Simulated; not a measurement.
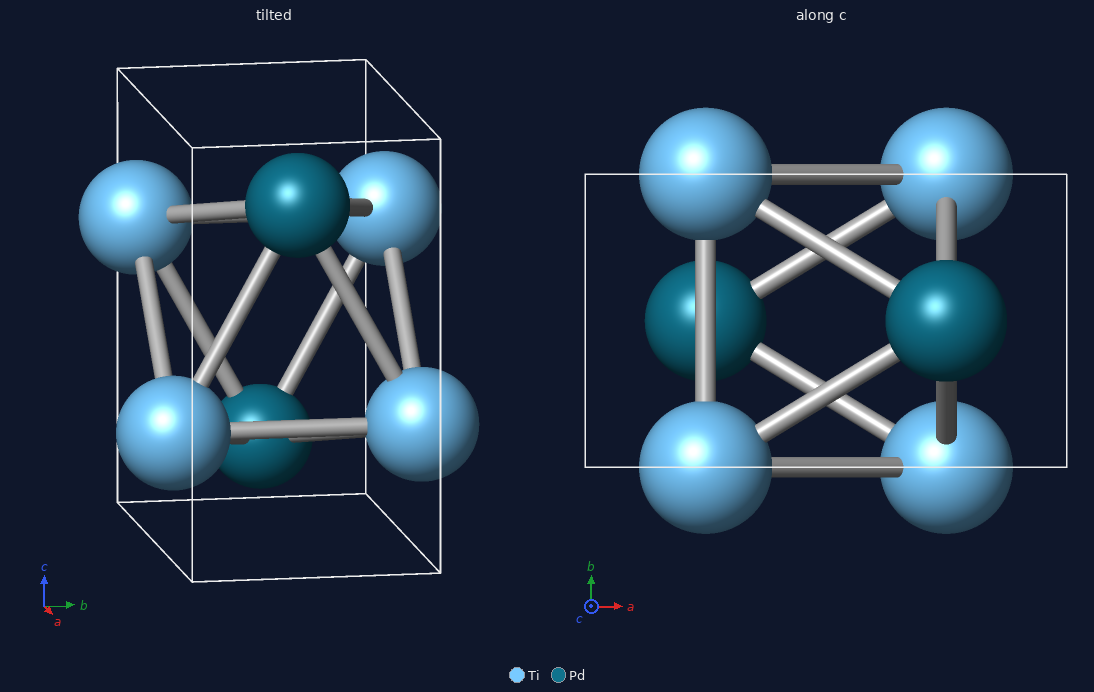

Ball-and-stick representation of a periodic structure, projected slightly off an axis and along the c axis. The box is the conventional unit cell; atoms on or close to its faces, edges and corners are drawn wherever they repeat.

TiPd, space group Pmma (No. 51), a = 4.595 Å, b = 2.796 Å, c = 4.901 Å, α = 90.00°, β = 90.00°, γ = 90.00°. Origin of the cell: a structure listed in the Materials Project. Earlier steps of the study may have refined or changed the cell and positions. An electronic-structure calculation with the program was run on it.

This one geometry was computed with an electronic-structure code (DFT, plane waves, PAW) at four levels of theory: r2SCAN, PBE, PBEsol and PBE with spin-orbit coupling.

> Which level gives the highest pressure at this volume, and what does that say about its equilibrium volume?

Highest: PBE (0.0 GPa) and PBE with spin-orbit coupling (0.0 GPa), which points to the largest equilibrium volume. Lowest, with the smallest volume: PBEsol (-6.7 GPa). Levels within 0.5 GPa of each other can't be told apart.

> How does the band gap change with the level of theory?

All levels give a metal.

> Collect the results in a table.

| level | cutoff (eV) | k-mesh of the run's cell | gap (eV) | pressure (GPa) |
| --- | --- | --- | --- | --- |
| r2SCAN | 500 | 10×16×10 | metal | -3.3 |
| PBE | 420 | 10×16×10 | metal | 0.0 |
| PBEsol | 420 | 10×16×10 | metal | -6.7 |
| PBE with spin-orbit coupling | 420 | 10×16×10 | metal | 0.0 |

Gaps are taken on the k-mesh or band path of each run.

Wall time of the runs with 4 atoms in the input: PBEsol single point, 1.7 min; PBE single point, 1.7 min; r2SCAN single point, 3.3 min; PBE single point with spin-orbit coupling, 7.7 min. They ran on one thread (processor not recorded). The times give a sense of scale, and aren't a controlled comparison. The program was a development build.
